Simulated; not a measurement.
System ThAs (space group Fm-3m, No. 225); source of the atomic positions: a calculation's input that goes back to an entry of the Crystallography Open Database (an earlier step may have relaxed or displaced it).

```cif
data_structure
_symmetry_space_group_name_H-M 'P 1'
_symmetry_Int_Tables_number 1
_cell_length_a 5.9720
_cell_length_b 5.9720
_cell_length_c 5.9720
_cell_angle_alpha 90.000
_cell_angle_beta 90.000
_cell_angle_gamma 90.000
_cell_volume 212.99
loop_
_atom_site_label
_atom_site_type_symbol
_atom_site_fract_x
_atom_site_fract_y
_atom_site_fract_z
_atom_site_occupancy
Th1 Th 0.00000 0.00000 0.00000 1
As1 As 0.50000 0.00000 0.00000 1
Th2 Th 0.00000 0.50000 0.50000 1
As2 As 0.50000 0.50000 0.50000 1
Th3 Th 0.50000 0.00000 0.50000 1
As3 As 0.00000 0.00000 0.50000 1
Th4 Th 0.50000 0.50000 0.00000 1
As4 As 0.00000 0.50000 0.00000 1
```

Describe the stacking along [111], with columns A (0, 0), B (1/3, 2/3), C (2/3, 1/3) of the hexagonal mesh spanned by (a − b)/2 and (b − c)/2.

Th(A) – As(C) – Th(B) – As(A) – Th(C) – As(B) (six layers in 10.34 Å).

As layers alone: CAB, the cubic close-packed type.

Th: three octahedral sites (per hexagonal cell).

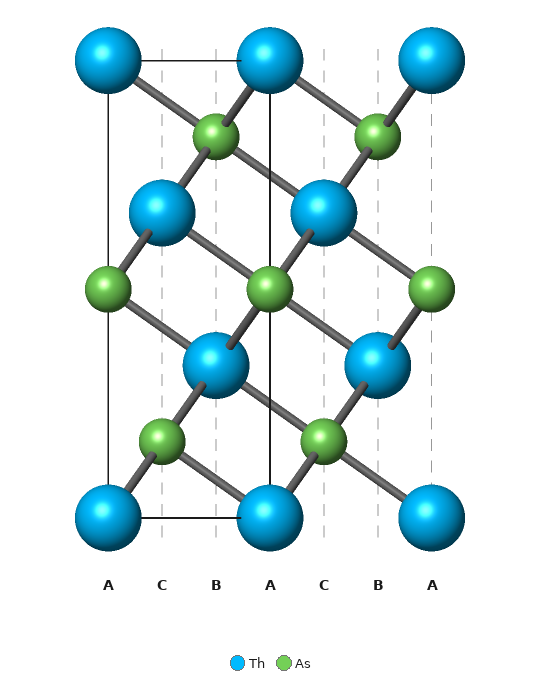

The picture looks along a close-packed row of the hexagonal mesh; [111] points upwards. The dashed lines mark the three columns A (0, 0), B (1/3, 2/3) and C (2/3, 1/3). The box is the hexagonal cell of the face-centred cubic lattice. The sequence starts with the first layer at or above the cell's origin.

Timing: the run behind this (2 atoms in its input) took 31 s on one thread (processor not recorded). The program was a development build.
